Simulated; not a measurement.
Consider NbRu.

Input

```
crystal:
  lattice:
    - [3.184, 0.0, 0.0]
    - [0.0, 3.184, 0.0]
    - [0.0, 0.0, 3.184]
  atoms:
    - { symbol: Nb, position: [0.0, 0.0, 0.0] }
    - { symbol: Ru, position: [0.5, 0.5, 0.5] }
basis:
  ecutwfc: 500
kpoints:
  mp_grid: { grid: [14, 14, 14] }
hamiltonian:
  xc: r2scan
scf:
  occupations: { method: gaussian, width: 0.1 }
output:
  forces: true
  stress: true
  eigenvalues: true
  write_density: true
  write_potential: true
  elf: true
  volumetric_format: npy
relax:
  adjacent_minimum: "off"
  f_tol: 0.005
  max_steps: 80
  cell: { stress_tol: 0.05 }
```

Command:

```sh
dft run input.yaml --threads 1 --pin off --max-ram 2560MiB --backend cpu --events-out ev --progress --plain --runs-dir out
```

Below, planes, directions and counts refer to the conventional cell (a = 3.16 Å, b = 3.16 Å, c = 3.16 Å, α = 90.00°, β = 90.00°, γ = 90.00°).

The fields are those of the run's last geometry, not of the input's.

Space group Pm-3m; computed without spin polarisation.

Computed with DFT r2SCAN, scalar-relativistic, plane waves, PAW.

### What can the converged valence pseudo-density and electron localisation function tell about the bonding?

Nb–Ru (2.74 Å): ρ at the midpoint is about 0.35 e/Å³; the ELF is about 0.25 at the midpoint; no shared electron pair shows on this line.

### Metal or insulator at this level of theory?

It has no gap at the Fermi level at this level of theory.

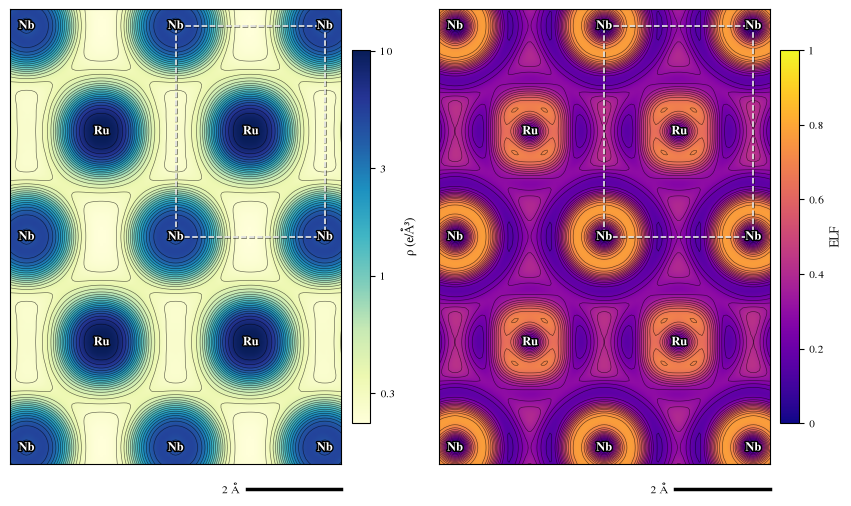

Computed valence pseudo-density and electron localisation function on the (011) plane of the conventional cell, in this order. 

In a PAW calculation such maps are meaningful between the atoms, not at the nuclei.

A run of the r2SCAN cell relaxation behind this (2 atoms in its input) took 50 s (wall time) on one thread of Arm Neoverse V1. The host was shared with other jobs. The program was a development build.
